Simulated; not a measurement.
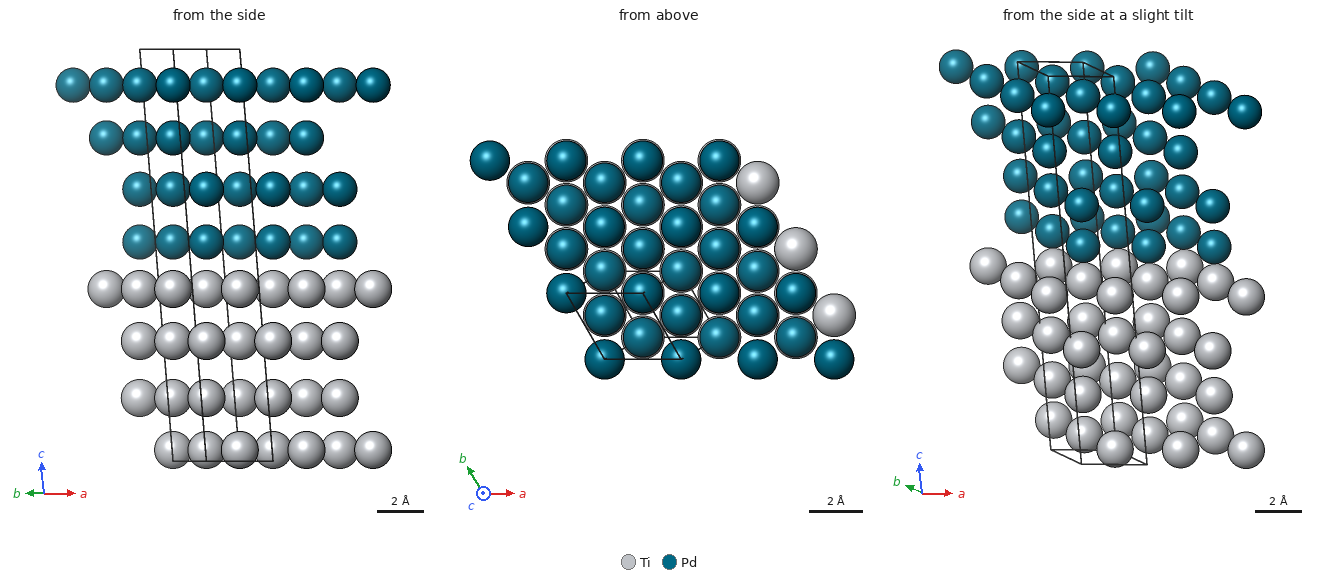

A spheres-only picture of a periodic stack of two materials, seen from the side, from above and from the side at a slight tilt; the box is the simulation cell in a reduced setting, and 3×3 cells are drawn in the plane (a layer on the cell's face shows at both ends).

What does the stack consist of?

Answer. Ti (1 1 1) (Fm-3m, 4 atoms) and Pd (1 1 1) (Fm-3m, 4 atoms).

Give the in-plane cell and the period of the stack.

Answer. The in-plane vectors are 2.91 and 2.91 Å long, those of Ti, to which Pd is strained; the stack repeats after 18.0 Å.

The atoms and the stacking vector were relaxed with DFT PBE, scalar-relativistic, plane waves, PAW, the in-plane cell held. The two parents, named as they started, are listed structures, not always the stable forms, and thin layers can change their stacking on relaxation.

Timing: the PBE cell relaxation behind this (8 atoms in its input) took 4.8 min of wall time on one thread of Arm Neoverse V1, with a peak memory of 0.81 GiB. The host was shared, so the time is rough. The program was a development build.
